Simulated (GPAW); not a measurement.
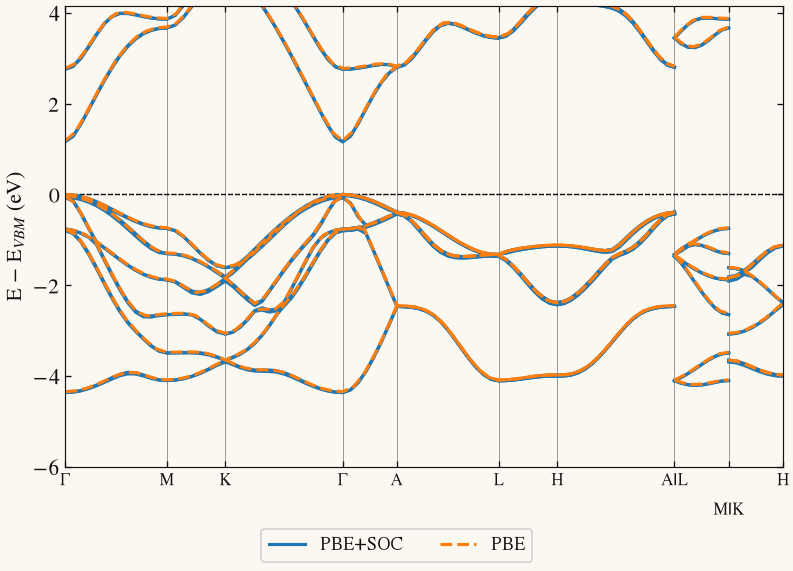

Band structures of wurtzite CdS, space group P6_3mc, 4 atoms in the cell (a = 4.150 Å, c = 6.737 Å (hexagonal axes)), by two methods on the same cell. Each is counted from its own valence-band top.

Q: What changes from one method to the other?

A: The gap hardly changes: PBE+SOC gives a gap of 1.16 eV along the path and PBE gives a gap of 1.18 eV along the path.

Settings. PBE+SOC: GPAW PAW data sets (gpaw-data 1.2.1), spin-orbit coupling, no magnetisation, 5×5×3 k mesh, 600 eV cutoff, Fermi-Dirac smearing of 0.05 eV (GPAW 26.7.0). PBE: GPAW PAW data sets (gpaw-data 1.2.1), no spin polarisation, no spin-orbit coupling, 5×5×3 k mesh, Fermi-Dirac smearing of 0.05 eV (GPAW 26.7.0).

LDA, GGA and most meta-GGA functionals understate gaps. PBE+SOC: spin-orbit coupling was added after a scalar SCF, so levels and gaps hold it while energy, forces, pressure and moments don't. PBE+SOC: this program's spin-orbit splittings come out too wide for heavy elements.

Time and hardware: of two timed runs behind this (PBE band structure; inputs of 4 atoms), the shorter needed 2.7 min of wall time and the longer 5.8 min, on one thread of Arm Neoverse V2 or Intel Xeon Platinum 8488C (Sapphire Rapids). The hosts were shared with other jobs.
